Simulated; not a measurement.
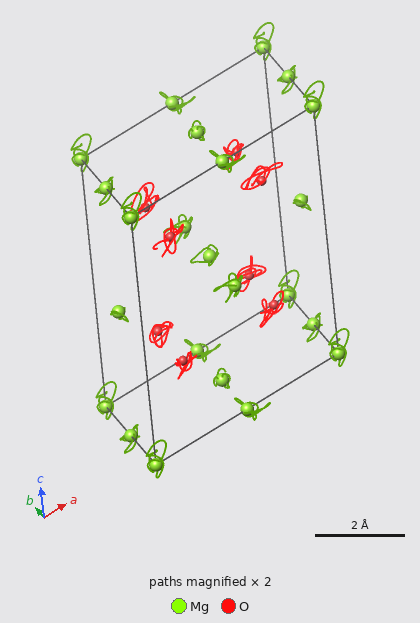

First-principles dynamics of MgO with a Mg vacancy (15 atoms in the cell, charge -2), 285 fs long. Lines trace each atom's path, in the colour of its element; spheres stand at the starting positions. The excursions are magnified 2 times. Seen slightly off an axis in the reduced simulation cell.

These are results of DFT PBE, scalar-relativistic, plane waves, PAW, not measurements. Run with plane-wave cutoff 420 eV; k-point mesh 2 × 2 × 2; Fermi-Dirac smearing 0.05 eV; low-accuracy preset; Langevin thermostat (NVT); set temperature 900 K; time step 1.5 fs; friction 0.005 per fs.

Input
```yaml
accuracy: low
crystal:
  lattice:
    - [0.0, 4.133, 4.133]
    - [4.133, 0.0, 4.133]
    - [4.133, 4.133, 0.0]
  atoms:
    - { symbol: Mg, position: [0.0, 0.0, 0.0] }
    - { symbol: O, position: [0.25, 0.25, 0.25] }
    - { symbol: O, position: [0.25, 0.25, 0.75] }
    - { symbol: Mg, position: [0.0, 0.5, 0.0] }
    - { symbol: O, position: [0.25, 0.75, 0.25] }
    - { symbol: Mg, position: [0.0, 0.5, 0.5] }
    - { symbol: O, position: [0.25, 0.75, 0.75] }
    - { symbol: Mg, position: [0.5, 0.0, 0.0] }
    - { symbol: O, position: [0.75, 0.25, 0.25] }
    - { symbol: Mg, position: [0.5, 0.0, 0.5] }
    - { symbol: O, position: [0.75, 0.25, 0.75] }
    - { symbol: Mg, position: [0.5, 0.5, 0.0] }
    - { symbol: O, position: [0.75, 0.75, 0.25] }
    - { symbol: Mg, position: [0.5, 0.5, 0.5] }
    - { symbol: O, position: [0.75, 0.75, 0.75] }
total_charge: -2
basis:
  ecutwfc: 420.0
kpoints:
  mp_grid: { grid: [2, 2, 2] }
hamiltonian:
  xc: pbe
scf:
  occupations: { method: fermi_dirac, width: 0.05 }
  lower_state_search: "off"
md:
  timestep: 1.5
  n_steps: 190
  ensemble: nvt_langevin
  temperature: 900.0
  initial_velocities: maxwell_boltzmann
  seed: 772008
  friction: 0.005
```

Launched with:
```bash
dft run input.yaml --threads 1 --pin off --max-ram 3072MiB --backend cpu --events-out ev --progress --plain --runs-dir out
```

### Describe the motion.

Root-mean-square distances from the starting positions over the second half, with the common drift of all atoms taken out: O 0.16 Å, Mg 0.14 Å. That is small against the typical shortest distance between atoms in the first frame, about 2.1 Å: the atoms vibrate about their sites and the arrangement holds.

Limits of the set-up: the program's low-accuracy preset was used; the periodic images lie only 5.8 Å apart, so the values are limited by the cell's size; the cell is charged, on a uniform background, and energies carry no finite-size correction.

The run took 8.4 min on 1 thread of Arm Neoverse V2 (shared host), peak memory 0.46 GiB.
